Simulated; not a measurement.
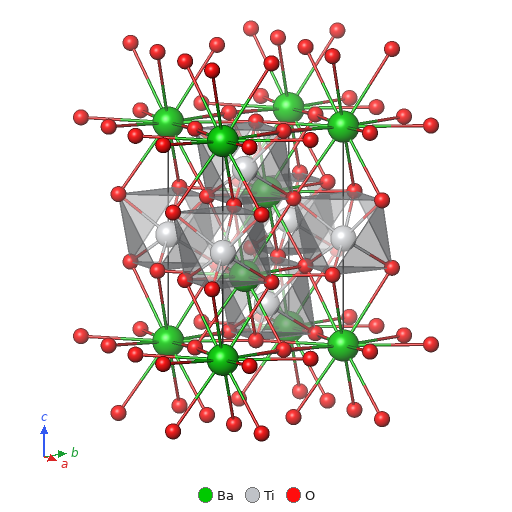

System: BaTiO₃, space group R3m (No. 160). The picture shows the conventional cell.

Structure:
```cif
data_structure
_symmetry_space_group_name_H-M 'P 1'
_symmetry_Int_Tables_number 1
_cell_length_a 3.9890
_cell_length_b 3.9890
_cell_length_c 3.9890
_cell_angle_alpha 89.866
_cell_angle_beta 89.866
_cell_angle_gamma 89.866
_cell_volume 63.47
loop_
_atom_site_label
_atom_site_type_symbol
_atom_site_fract_x
_atom_site_fract_y
_atom_site_fract_z
_atom_site_occupancy
Ba1 Ba 0.99763 0.99763 0.99763 1
Ti1 Ti 0.48658 0.48658 0.48658 1
O1 O 0.50957 0.50957 0.01585 1
O2 O 0.01585 0.50957 0.50957 1
O3 O 0.50957 0.01585 0.50957 1
```

Computed with an electronic-structure code: perturbation theory at the zone centre of a relaxed insulator, optical modes (intensities summed over a level), dielectric tensors and Born charges, a negative frequency is imaginary, spin-unpolarised plane waves. Level: PBEsol.

| setting | value |
| --- | --- |
| periodic directions | 3 |
| potentials | PAW |
| wave cutoff | 420 eV |
| k mesh | 6×6×6 |

What does the calculation give for the infrared spectrum of the zone-centre phonons?

The strongest infrared line is at 206.9 cm⁻¹, followed by 262.0 (42 % of it), 163.9 (30 % of it) and 472.7 (14 % of it).

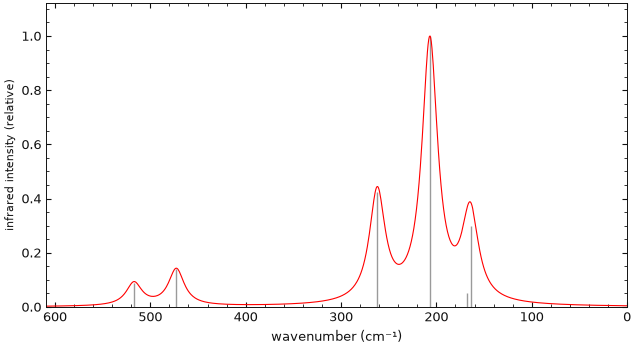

Lines are broadened by Lorentzians of 20 cm⁻¹ full width; the spectrum is scaled to its strongest line. These are zero-field (TO) frequencies; inactive modes don't show.

Timing: the PBEsol phonon run behind this took 2.1 min (wall time) on 2 threads of AMD EPYC 7R13 (Zen 3), with a peak memory of 1.2 GiB. Launch command: `dft run input.yaml --threads 2 --pin off --max-ram 29491MiB --backend cpu --events-out ev --progress --plain --runs-dir out`. The host was shared, so the time is rough. The program was a development build.
